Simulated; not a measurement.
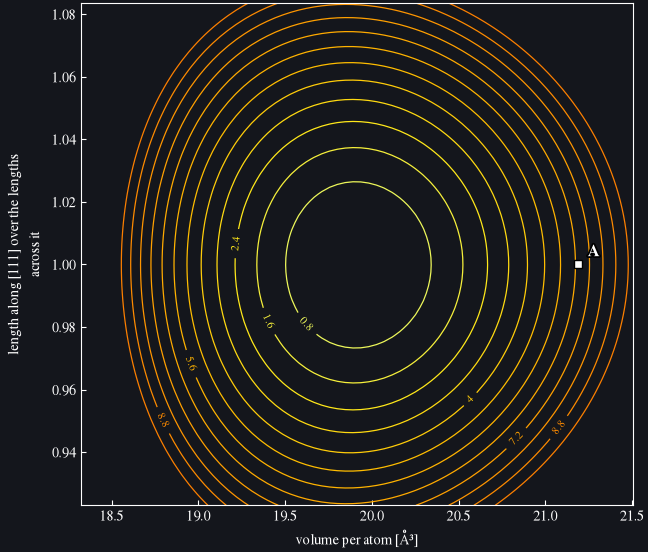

KF (Fm-3m, No. 225; 2 atoms in the cell). The energy is mapped over volume and the cell's shape. First axis: volume per atom. Second axis: length along [111] over the lengths across it, relative to the cubic cell. Nothing is relaxed (symmetry fixes all fractional coordinates). The scan uses an 11 × 11 grid. Points are written as (first, second). Energies: meV/atom, counted from the lowest grid point. Computed with DFT PBE, scalar-relativistic, plane waves, PAW. Settings: cutoff 520 eV, k-mesh 8×8×8, gaussian smearing 0.05 eV, no spin polarisation.

Drawn: contour lines labelled in meV/atom (none above 9.6), the point A. Between grid points the surface is interpolated.

**Which way does the force act at A, and how strong is it?**

A, at (21.189 Å³, 1.000), is not a stationary point. The computed force is 9.7 meV/atom for each Å³ towards smaller values of volume per atom and nearly zero along the second coordinate.

Run time: the run behind this (2 atoms in its input) took 2.3 min (wall time) on one thread of Intel Xeon 6975P-C (Granite Rapids). The host was shared with other jobs. The program was a development build.
